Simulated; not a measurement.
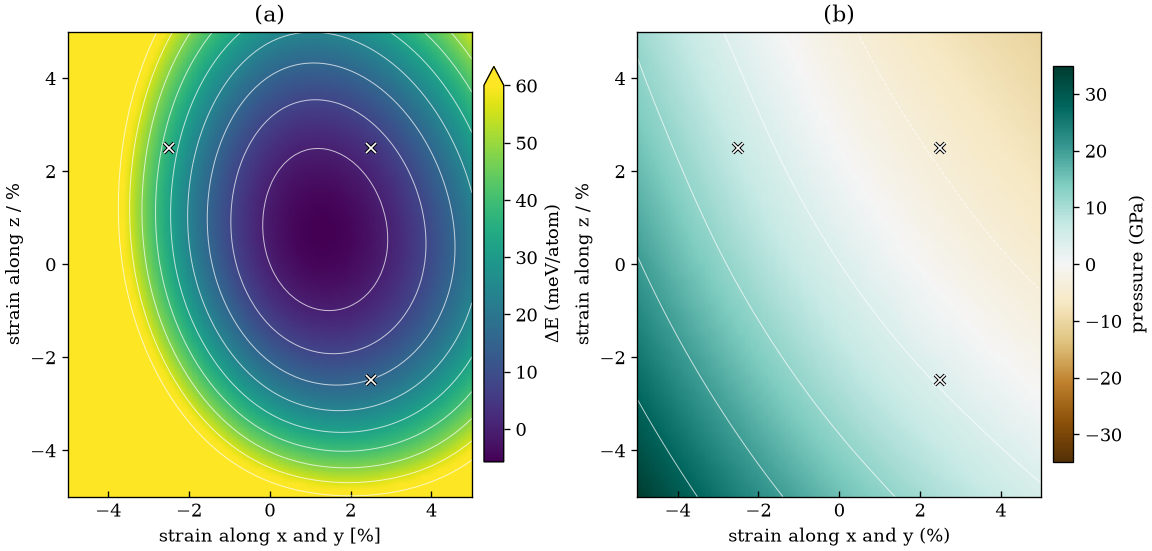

SnF4 (I4/mmm, No. 139; 5 atoms in the cell). The cell is strained homogeneously, by one strain along x and y and another along z, with fractional coordinates fixed (x along [1 0 0], z along [0 0 1] of the conventional cell). Coordinates scanned: (1) strain along x and y; (2) strain along z. Grid: 5 × 5 points. At 3 points there is no value. All energies are given in meV/atom relative to the unstrained cell. The reference cell is the one listed in the database, not relaxed at this level. Level of theory: DFT PBEsol, scalar-relativistic, plane waves, PAW. Settings: cutoff 420 eV, k-mesh 8×8×8, gaussian smearing 0.05 eV, no spin polarisation.

Panel (a) is the energy; panel (b) is the computed pressure, in GPa.

In the figure: a smooth colour map with a few white contour lines, crosses at grid points without a value, one colour for all values above the top of the scale. Between grid points the surface is interpolated.

How does the pressure vary over the map, and what is it at the lowest grid point?

Answer. It runs from −10.6 GPa at strain along x and y = 5.0 %, strain along z = 5.0 % to 34.8 GPa at strain along x and y = −5.0 %, strain along z = −5.0 %. At the lowest grid point, strain along x and y = 2.5 %, strain along z = 0.0 %, it is −1.1 GPa.
